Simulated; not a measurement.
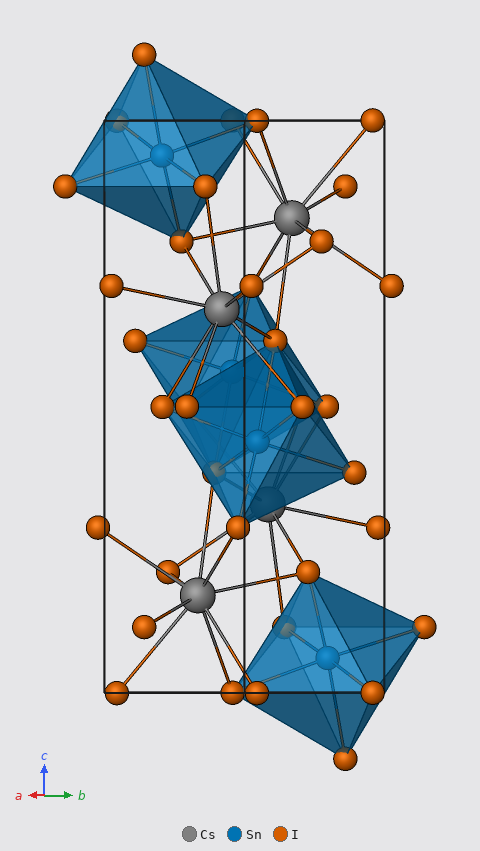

Shown here is a polyhedral view of the crystal, taken along [110]. The lines enclose the conventional unit cell; boundary atoms appear with their images. Some neighbours outside the box are added.

The cell is given by a = 10.350 Å, b = 4.763 Å, c = 17.684 Å, α = 90.00°, β = 90.00°, γ = 90.00°.

Bonding distances used: Cs–I up to 4.95 Å, I–Sn up to 3.61 Å (cut-off distances).

The composition is CsSnI3.

Question: Describe the environment of the Cs atoms.

Answer: Each Cs has nine I at about 3.9 to 4.1 Å.

Question: Which atoms are bonded to Sn?

Answer: Each Sn has six I in a distorted octahedral arrangement at about 3.0 to 3.4 Å.

Question: Describe the bonded network.

Answer: With all bonds counted the structure is a three-dimensional framework. Leaving out the bonds to Cs, what remains is SnI3 chains along [010].

Question: How do the coordination polyhedra connect to each other, and what are they?

Answer: The polyhedra are SnI6 octahedra; they share edges.

Its origin is a measured structure from the Crystallography Open Database. The atoms were relaxed in a fixed cell with DFT, PBE, plane-wave PAW, scalar-relativistic.

Time and hardware: the run behind this (20 atoms in its input) took 11 min on 2 threads of Intel Xeon at 2.5 GHz (Skylake/Cascade Lake), with a peak memory of 3.3 GiB. Launch command: `dft run input.yaml --threads 2 --pin off --max-ram 5120MiB --backend cpu --events-out ev --progress --plain --runs-dir out`. The host was shared, and the program was a development build.
